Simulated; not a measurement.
Given this structure:

```
CELL_PARAMETERS angstrom
3.32833 0.00000 0.00000
-1.66416 2.88242 0.00000
0.00000 0.00000 32.18031
ATOMIC_POSITIONS crystal
S 0.66667 0.33333 0.45199
Ta 0.00000 0.00000 0.50000
S 0.33333 0.66667 0.54801
```

> What would you see if this were drawn?

Formula: TaS2. Cell content: 1 Ta, 2 S, that is 1 formula unit. The polyhedra are TaS6 octahedra; they share edges. S bonds to three Ta in a trigonal pyramidal arrangement at 2.47 Å. The Ta atoms are each bonded to six S in a distorted octahedral arrangement at 2.47 Å. Not all metal-metal contacts are counted. The bonds build TaS2 layers parallel to (001).

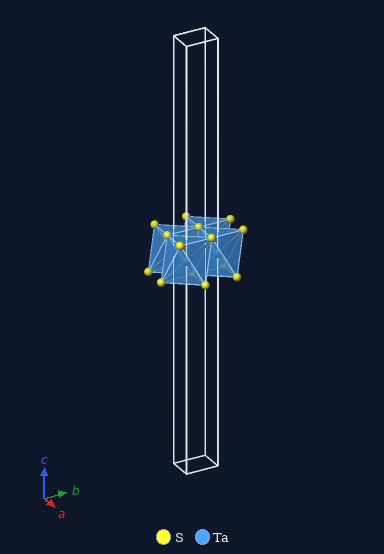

Drawn in the polyhedral manner and seen slightly off an axis. Thin lines show the simulation cell, with boundary atoms drawn in all their periodic places. A few atoms beyond the faces are included. Colours: tantalum blue, sulfur yellow.

The model was built from a structure as deposited in the Crystallography Open Database, from which a slab or single sheet was cut. Earlier steps of the study may have refined or changed the cell and positions. It was run through an electronic-structure code as a DFT input.

Time and hardware: a run of the PBE+D3(BJ) single point behind this (3 atoms in its input) took 2.9 s on one thread (processor not recorded). The program was a development build.
